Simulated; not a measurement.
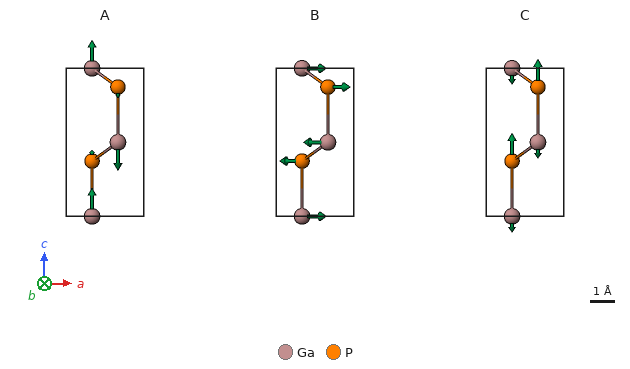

Modes of solid GaP relaxed at 3 GPa, space group P6₃mc (No. 186), at the zone centre (one member of each degenerate set). Displacements are drawn as green arrows; their common scale and sign are arbitrary. A ball-and-stick model of the cell of the calculation, seen along the b axis.

Method: DFT PBE, scalar-relativistic, plane waves, PAW.

Frequencies are those without the non-analytic (LO–TO) term.

Which are infrared-active and which Raman-active?

Answer. A is B₁, silent by symmetry (neither infrared- nor Raman-active) (231 cm⁻¹). B is E₂, Raman-active by symmetry (74 cm⁻¹). C is A₁, infrared- and Raman-active by symmetry (358 cm⁻¹).

The PBE phonon run behind this took 5.4 min (wall time) on one thread of Intel Xeon Platinum 8488C (Sapphire Rapids), with a peak memory of 1.5 GiB. The host was shared with other jobs. The program was a development build.
